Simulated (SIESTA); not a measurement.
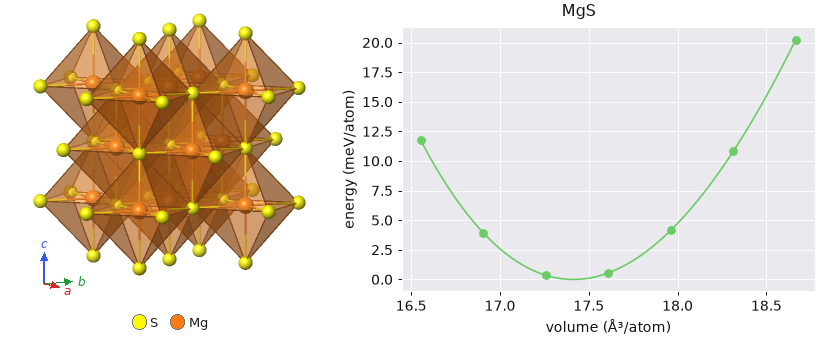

The plot gives the computed energy against volume for MgS, space group Fm-3m (No. 225). The conventional cell is drawn beside the plot.

The given structure:
```cif
data_structure
_symmetry_space_group_name_H-M 'P 1'
_symmetry_Int_Tables_number 1
_cell_length_a 3.6793
_cell_length_b 3.6793
_cell_length_c 3.6793
_cell_angle_alpha 60.000
_cell_angle_beta 60.000
_cell_angle_gamma 60.000
_cell_volume 35.22
loop_
_atom_site_label
_atom_site_type_symbol
_atom_site_fract_x
_atom_site_fract_y
_atom_site_fract_z
_atom_site_occupancy
S1 S 0.50000 0.50000 0.50000 1
Mg1 Mg 0.00000 0.00000 0.00000 1
```

How it was computed, with SIESTA 5.4.2: DFT in numerical atomic orbitals with pseudopotentials, no spin polarisation; energies at scaled volumes of the given cell, shape and fractions fixed, counted from the fit's minimum, third-order Birch-Murnaghan fit. Level: LDA.

```json
{"setting": "k mesh", "value": "9×9×9"}
{"setting": "occupations", "value": "Fermi–Dirac"}
{"setting": "smearing width", "value": "0.05 eV"}
{"setting": "potentials", "value": "PseudoDojo 0.4 standard, converted to PSML, two zetas on semicore shells"}
{"setting": "program settings", "value": "basis DZP, mesh cutoff 800 Ry"}
```

This calculation gives: equilibrium volume 17.41 Å³/atom and bulk modulus 81.3 GPa.

Now S is replaced by Te on all its sites, which gives MgTe in the same structure. The second calculation uses k mesh 8×8×8. Predict the effect.

The equilibrium volume rises from 17.41 to 25.62 Å³/atom (+47 %) and the bulk modulus falls from 81.3 to 53.9 GPa (−34 %).

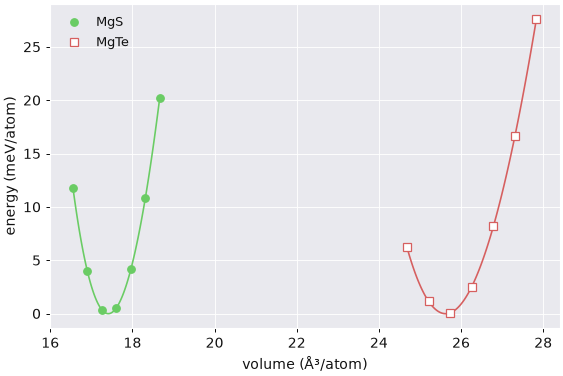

The two results together.

For both, limits of the calculation: mulliken charges of long orbitals.

V0 and the bulk modulus come from third-order Birch–Murnaghan fits.

Of two timed runs behind this (LDA equation of state; inputs of 2 atoms), the shorter took 2.3 min of wall time and the longer 2.9 min, on one thread of Arm Neoverse V1 or Arm Neoverse V2. The hosts were shared, so the times are rough.
